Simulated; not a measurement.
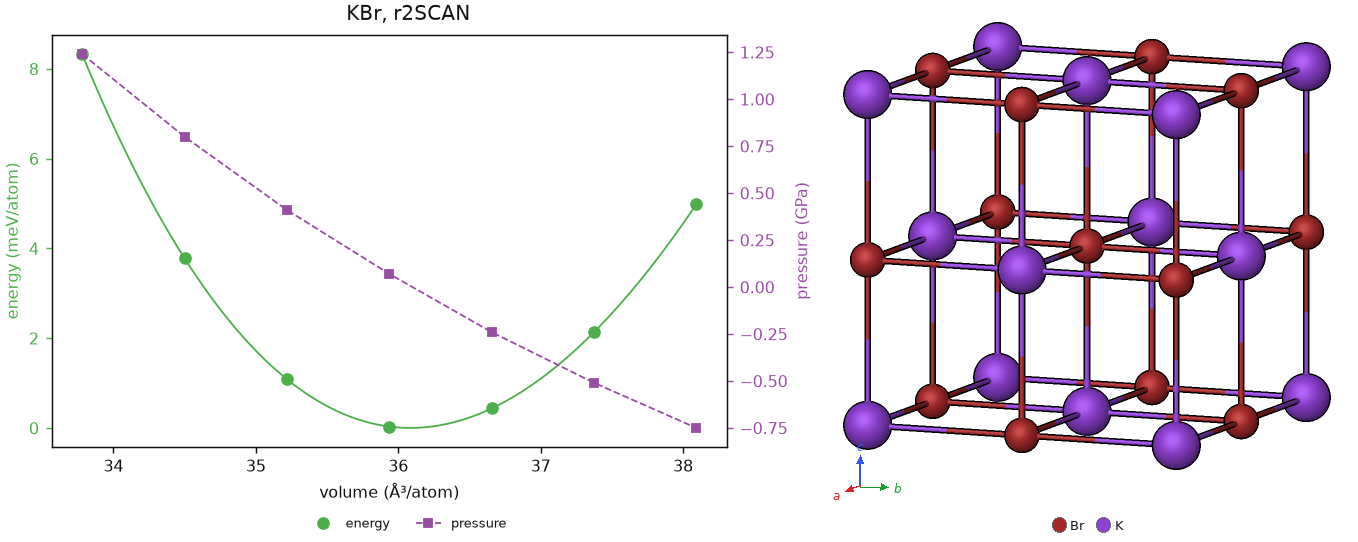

Plotted: energy and pressure against volume for KBr, space group Fm-3m (No. 225). The conventional cell is drawn beside the plot.

Cell as given: a = 4.667 Å, b = 4.667 Å, c = 4.667 Å, α = 60.00°, β = 60.00°, γ = 60.00°; 2 atoms.

Computed with an electronic-structure code: plane-wave DFT, no spin polarisation; energies at scaled volumes of the given cell, shape and fractions fixed, counted from the fit's minimum, third-order Birch-Murnaghan fit. Level: r2SCAN.

k mesh 7×7×7; occupations Fermi–Dirac; smearing width 0.05 eV; potentials built-in PAW; wave cutoff 500 eV; density cutoff 2000 eV.

What equilibrium volume and bulk modulus follow from the curve?

A third-order Birch–Murnaghan fit gives V0 = 36.09 Å³/atom, B0 = 15.9 GPa and B′ = 4.9.

How does the pressure vary with volume?

It falls from 1.24 GPa at volume 33.78 Å³/atom to −0.75 GPa at 38.09 Å³/atom, and changes sign near 36.10 Å³/atom.

A run of the r2SCAN equation of state behind this (2 atoms in its input) took 24 s of wall time on one thread of Intel Xeon at 2.3 GHz. The host was shared, and the program was a development build.
